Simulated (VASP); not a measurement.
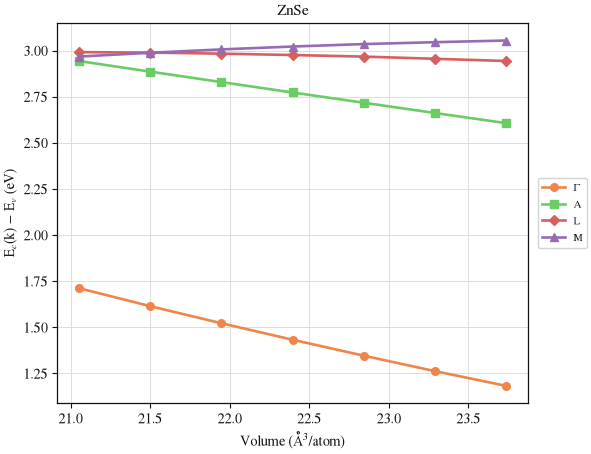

Lowest conduction level at each named k point, counted from the valence-band top at Γ.

System: wurtzite ZnSe, space group P6_3mc, 4 atoms in the cell. The cell is scaled at fixed shape and fractional positions. At 22.39 Å³/atom, a = 3.980 Å, c = 6.530 Å (hexagonal axes). Level of theory: PBE, VASP PAW PBE potentials, release 64 (Se, Zn), no spin polarisation, no spin-orbit coupling, 8×8×4 k mesh, 520 eV cutoff, Fermi-Dirac smearing of 0.05 eV; code VASP 6.6.1.

Question: How does each level move from 21.05 Å³/atom to 23.74 Å³/atom?

Answer: Γ falls by 0.53 eV, A falls by 0.33 eV, L falls by 0.05 eV and M rises by 0.08 eV.

Question: What are the deformation potentials dE/d ln V?

Answer: Straight lines against ln V have slopes of −4.4 eV at Γ, −2.8 eV at A, −0.4 eV at L and +0.7 eV at M.

Question: Which of these conduction levels is lowest, and does that change?

Answer: The lowest is the one at Γ, over the whole range, so among these points the gap stays direct.

The values:
| volume | Γ (eV) | A (eV) | L (eV) | M (eV) | pressure (GPa) |
| --- | --- | --- | --- | --- | --- |
| 21.05 Å³/atom | 1.71 | 2.94 | 2.99 | 2.97 | 8.8 |
| 21.50 Å³/atom | 1.61 | 2.89 | 2.99 | 2.99 | 6.9 |
| 21.95 Å³/atom | 1.52 | 2.83 | 2.98 | 3.01 | 5.2 |
| 22.39 Å³/atom | 1.43 | 2.77 | 2.98 | 3.02 | 3.7 |
| 22.84 Å³/atom | 1.35 | 2.72 | 2.97 | 3.04 | 2.3 |
| 23.29 Å³/atom | 1.26 | 2.66 | 2.96 | 3.05 | 1.1 |
| 23.74 Å³/atom | 1.18 | 2.61 | 2.94 | 3.05 | 0.0 |

Spin-orbit coupling is left out, which matters for Se. LDA, GGA and most meta-GGA functionals understate gaps. The usual form of ZnSe is zincblende.

Wall times with 4 atoms in the input: PBE equation of state (5 runs), 47 to 82 s each; PBE single point, 62 s. They ran on one MPI rank of Intel Xeon Platinum 8488C (Sapphire Rapids). Launch command: `mpirun -np 1 vasp_std > vasp.out`. This isn't a like-for-like benchmark. The hosts were shared with other jobs.
